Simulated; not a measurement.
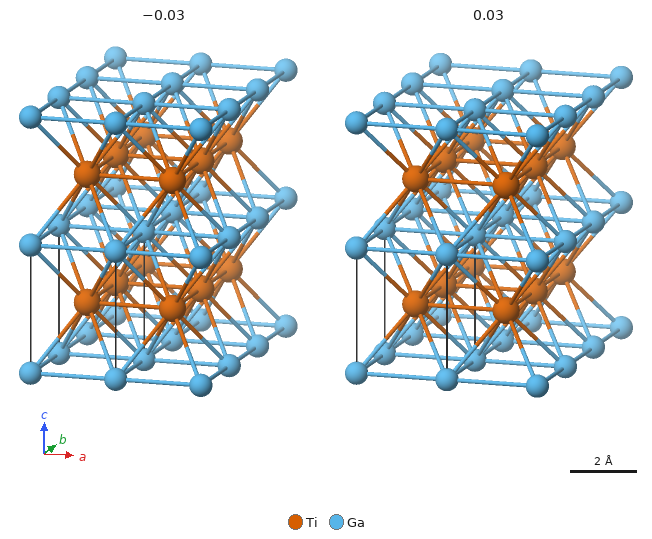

Crystalline TiGa (set up in P4/mmm), under uniaxial strain along a (b, c relaxed, atoms fixed by symmetry), with energies (extrapolated to zero smearing) counted from the relaxed crystal, which is the row at zero. The picture shows the first and the last member. A ball-and-stick model of the cell of the calculation, repeated 2 × 3 × 2 with one cell outlined, seen slightly off an axis.

Computed with an electronic-structure code: DFT PBE, scalar-relativistic, plane waves, PAW. (plane-wave cutoff 420 eV; k-point mesh 14 × 14 × 10; occupations gaussian; smearing width 0.1 eV; no spin polarisation; force threshold 0.008 eV/Å)

```json
{"strain": "−0.03", "energy (meV/atom)": "7.13", "a (Å)": "2.733", "b (Å)": "2.835", "c (Å)": "4.014"}
{"strain": "−0.02", "energy (meV/atom)": "2.98", "a (Å)": "2.761", "b (Å)": "2.828", "c (Å)": "4.001"}
{"strain": "−0.01", "energy (meV/atom)": "0.62", "a (Å)": "2.789", "b (Å)": "2.821", "c (Å)": "3.988"}
{"strain": "0.0", "energy (meV/atom)": "0.00", "a (Å)": "2.817", "b (Å)": "2.817", "c (Å)": "3.969"}
{"strain": "0.01", "energy (meV/atom)": "0.79", "a (Å)": "2.845", "b (Å)": "2.809", "c (Å)": "3.959"}
{"strain": "0.02", "energy (meV/atom)": "?", "a (Å)": "?", "b (Å)": "?", "c (Å)": "?"}
{"strain": "0.03", "energy (meV/atom)": "5.48", "a (Å)": "2.902", "b (Å)": "2.799", "c (Å)": "3.925"}
```

**Fill in the missing row.**

A parabola through three neighbouring rows (0.0, 0.01, 0.03) gives, with Lagrange weights, (−0.3333)(0.00) + (1.0000)(0.79) + (0.3333)(5.48) = 2.62 meV/atom. The calculation gives 2.67 meV/atom (a = 2.874 Å, b = 2.804 Å, c = 3.942 Å). The estimate is 0.05 meV/atom too low. From the first member to the last: Ti–Ti 2.733 → 2.902 Å, Ga–Ga 2.733 → 2.902 Å, Ga–Ga 2.835 → 2.799 Å.

The whole series:

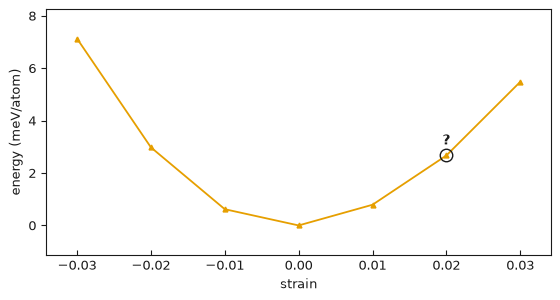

Wall-clock times with 2 atoms in the input, where recorded: PBE single point, 5.1 s; PBE cell relaxation (6 runs), 44 to 55 s each. They ran on one thread (processor not recorded). Launch command: `dft run input.yaml --threads 1 --pin off --max-ram 1331MiB --backend cpu --events-out ev --progress --plain --runs-dir out`. The times give a sense of scale, and aren't a controlled comparison. The program was a development build.
